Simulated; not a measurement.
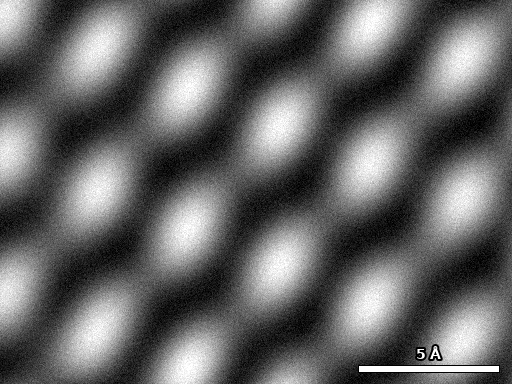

Phase-contrast TEM-like image of Ti3O5 (C2/c, No. 15). Simulated in the weak-phase-object approximation with neutral-atom potentials: 80 kV, Cs = 0.50 mm, defocus −548 Å (negative is underfocus), defocus spread 30 Å, aperture 0.35 1/Å. Shot noise was added. Atomic positions: the input geometry of an electronic-structure calculation (not necessarily at equilibrium).

Space group C2/c (No. 15). a = 10.115 Å, b = 5.074 Å, c = 7.182 Å, α = 90.00°, β = 112.03°, γ = 90.00°
| atom | site | symmetry | x | y | z |
| --- | --- | --- | --- | --- | --- |
| Ti | 8f | 1 | 0.3714 | 0.5126 | 0.2814 |
| Ti | 4b | -1 | 0.0000 | 0.5000 | 0.0000 |
| O | 8f | 1 | 0.1890 | 0.6646 | 0.1542 |
| O | 8f | 1 | 0.0810 | 0.1565 | 0.9433 |
| O | 4e | 2 | 0.0000 | 0.6877 | 0.7500 |

> Along which zone axis is the crystal seen: [101], [010], [110] or [102]? (Directions equivalent by symmetry count as one.)

[010]. The projected cells are 4.22 × 4.22 Å, 106° for [101]; 3.59 × 4.98 Å, 110° for [010]; 4.54 × 6.77 Å, 100° for [110]; 2.54 × 4.77 Å, 90° for [102], and the image repeats as the [010] one does.

Time and hardware: the calculation behind this (16 atoms in its input) needed 3.5 s of wall time on 2 threads of Arm Neoverse V2, with a peak memory of 0.58 GiB. The host was shared, so the time is rough. The program was a development build.
